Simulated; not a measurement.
Single-point calculation of ZrN (charge +1) (part 1 of 3)

- system: ZrN (10 atoms in the cell, total charge +1)
- method: DFT, PBE, plane waves, PAW

The structure derives from an entry of the Crystallography Open Database. The run did not end well.

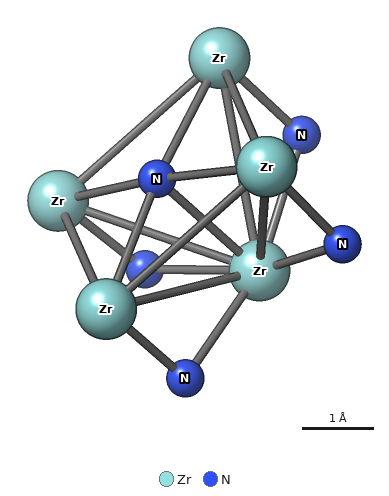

*The structure (ball-and-stick view of the molecule without its box, seen at a tilt). An atom can appear more than once, as a periodic image.*

Bond lengths as drawn: N–Zr 1.80 to 2.27 Å and Zr–Zr 3.08 to 3.12 Å.

The input
```yaml
crystal:
  lattice:
    - [13.1, 0.0, 0.0]
    - [0.0, 11.1, 0.0]
    - [0.0, 0.0, 13.7]
  atoms:
    - { symbol: Zr, position: [0.4925404904, 0.3822390491, 0.5014314061], spin: 1.2 }
    - { symbol: "N", position: [0.3302804972, 0.4142699875, 0.4983341817], spin: 0.4 }
    - { symbol: "N", position: [0.6552862017, 0.4125803342, 0.5026248052], spin: 0.4 }
    - { symbol: Zr, position: [0.4892310342, 0.5705449021, 0.3363716857], spin: 1.2 }
    - { symbol: Zr, position: [0.495815954, 0.5809830412, 0.6579789331], spin: 1.2 }
    - { symbol: "N", position: [0.495512625, 0.4085046943, 0.3453018204], spin: 0.4 }
    - { symbol: "N", position: [0.4907358094, 0.4184995164, 0.6560200897], spin: 0.4 }
    - { symbol: Zr, position: [0.3248695543, 0.5768481211, 0.5000127222], spin: 1.2 }
    - { symbol: Zr, position: [0.6614067419, 0.5746086781, 0.4939538631], spin: 1.2 }
    - { symbol: "N", position: [0.4931638445, 0.5864989663, 0.4969577169], spin: 0.4 }
  symmetry: { detect: false }
basis:
  ecutwfc: 420
kpoints:
  mp_grid: { grid: [1, 1, 1] }
hamiltonian:
  xc: pbe
scf:
  occupations: { method: gaussian, width: 0.05 }
output:
  forces: true
  eigenvalues: true
magnetization:
  spin_polarized: true
total_charge: 1
```

Command:
```bash
dft run input.yaml --threads 4 --pin off --max-ram 11264MiB --backend cpu --events-out ev --progress --plain --runs-dir out
```

The program's output
```
Engine: dft, aarch64-unknown-linux-gnu
Pseudopotentials: kind: paw
Pseudopotential: Zr, paw, valence charge 12, recommended cutoff 420 eV (normal), Zr.paw
Pseudopotential: N, paw, valence charge 5, recommended cutoff 420 eV (normal), N.paw
Functional definition: PBE
  parameter kappa = 0.804
  parameter beta = 0.06672455060314922
  exchange = pbe_x(kappa = kappa, mu = beta*pi^2/3)
  correlation = pbe_c(beta = beta)
Crystal: 10 atoms, lattice volume = 1992.117 Å³
Basis set: ecut = 420 eV, 38927 PW (Γ), exchange–correlation on 180×150×192 points (8 copies of the dense FFT grid, shifted against one another)
Bands: 56, of which v1, the nominal top of the filled ones, is band 42 counted from 1 (41 counted from 0)
Symmetry: 1 space group operations
k-points: 1
Non-local potential: Zr, projectors of the file, l = 0: 3, l = 1: 2, l = 2: 2, l = 3: 2
Non-local potential: N, projectors of the file, l = 0: 2, l = 1: 2, l = 2: 1
PAW form: soft (Blöchl's): semilocal exchange-correlation on the pseudo side does not see the compensation charge
PAW one-centre angular grid: Zr, 590 points (default); XC on 64 Gauss nodes
PAW one-centre angular grid: N, 110 points (default); XC on 64 Gauss nodes
Initial density: superposition of atomic densities (neutral atoms scaled as one to the charged cell's electrons: chi_scale 0, normalization atom)
Starting moments: Σ|m| = 8 μB on 10 of 10 sites
Initial wavefunctions: pseudopotential atomic-orbital guess
Functional: x = pbe(κ = 0.804, μ = 0.2195149727645171), c = pbe(β = 0.06672455060314922)
```

Timing: the run behind this (10 atoms in its input) was stopped at its time limit after 1.7 min of wall time on 4 threads of Arm Neoverse V1, with a peak memory of 1.6 GiB. The host was shared with other jobs. The program was a development build.
